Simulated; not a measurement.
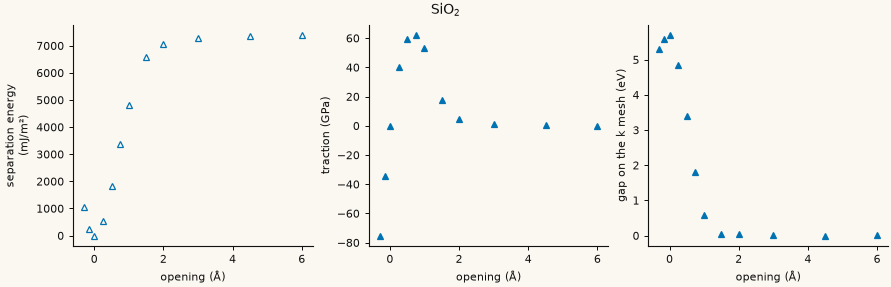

The picture above shows the separation energy, traction and gap on the k mesh against opening for SiO₂, space group P3_121 (No. 152).

The given structure:
```xyz
18
Lattice="-5.0201 0.0000 0.0000 -2.5101 -4.3476 0.0000 0.0000 0.0000 11.0179" Properties=species:S:1:pos:R:3 pbc="T T T"
Si   -2.6280    0.0000    8.8294
Si   -2.6280    0.0000    3.3204
Si   -3.7062   -2.2759   10.6657
Si   -3.7062   -2.2759    5.1568
Si   -6.2162   -2.0717    1.4841
Si   -6.2162   -2.0717    6.9931
O    -6.0916   -3.2356    8.1248
O    -6.0916   -3.2356    2.6159
O    -4.1924   -3.6577    9.9612
O    -4.1924   -3.6577    4.4522
O    -4.7764   -1.8019    0.7796
O    -4.7764   -1.8019    6.2885
O    -2.2664   -2.5457    0.3524
O    -2.2664   -2.5457    5.8613
O    -3.5815   -1.1120    9.5340
O    -3.5815   -1.1120    4.0250
O    -1.6823   -0.6899    7.6976
O    -1.6823   -0.6899    2.1887
```

How it was computed, with an electronic-structure code: rigid opening of a crystal across a plane by lengthening cell vector c along the normal, one cut a cell, unrelaxed, by plane-wave density functional theory with PAW datasets, free energies less that of the undisturbed cell; scalar-relativistic. Level: PBE, no spin polarisation.

wave cutoff 420 eV; k mesh 5×5×2; occupations Gaussian; smearing width 0.05 eV; k shift (0, 0, 0) (mesh steps); start relaxed; height of the cut 0 (fraction of cell vector c).

What work of separation does the curve reach?

Answer. The energy levels off at about 7380 mJ/m², the work of separating the two rigid halves, or 3690 mJ/m² for each new face on average.

Is the given structure stable along this path?

Answer. Yes: the energy rises on both sides of the starting structure, which is therefore a minimum along this path.

Caveats: gap closes along the scan on a mesh chosen for the insulator; odd k mesh can miss points on the zone edge.

Timing: 12 of the runs behind this (PBE single point; inputs of 18 atoms) needed 3.1 to 34 s of wall time each (median 12 s), on 2 threads of Intel Xeon 6975P-C (Granite Rapids). Launch command: `dft run input.yaml --threads 2 --pin off --max-ram 5120MiB --backend cpu --events-out ev --progress --plain --runs-dir out`. The hosts were shared, so the times are rough. The program was a development build.
